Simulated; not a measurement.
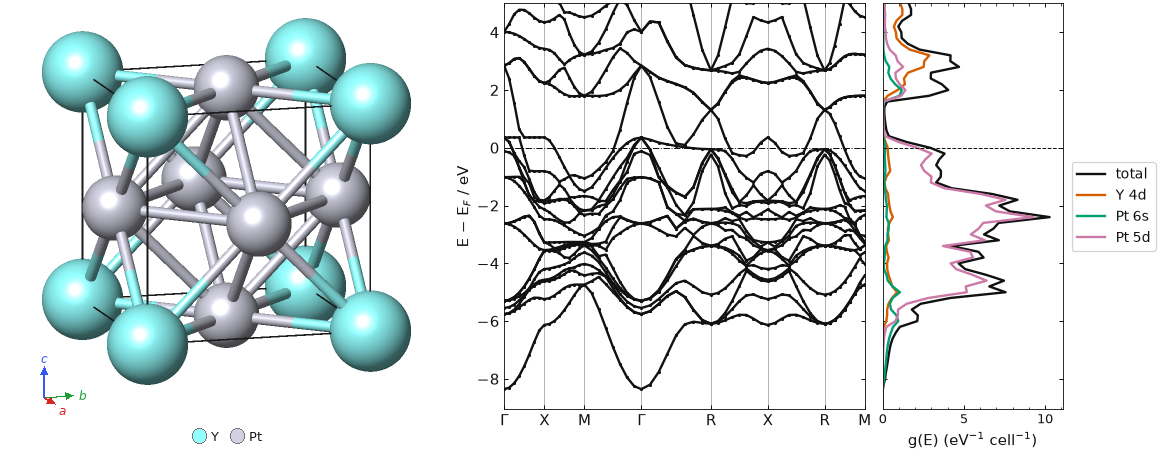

Describe the figure.

Band structure and density of states of YPt$_{3}$, space group Pm-3m, 4 atoms in the cell, beside the structure. DFT, PBE, PAW with the program's default frozen-core files, scalar-relativistic, no spin polarisation, 8×8×8 k mesh, 420 eV cutoff, Fermi-Dirac smearing of 0.08 eV. Energies are counted from the Fermi level. The path runs straight from each named point to the next. The partial curves are projected on Löwdin-orthogonalised atomic shells.

A metal: 4 bands cross the Fermi level along this path. Bands cross the Fermi level on every line of the path. At Γ the nearest levels lie 0.12 eV below and 0.36 eV above the Fermi level. The density of states at the Fermi level isn't well fixed here: it changes fast, and within 0.3 eV it runs from 0.93 to 3.8 per eV and cell.

The cell is at 7 GPa in this functional. Spin-orbit coupling is left out, which matters for Pt.

The run behind this (4 atoms in its input) took 27 s on one thread (processor not recorded). The program was a development build.
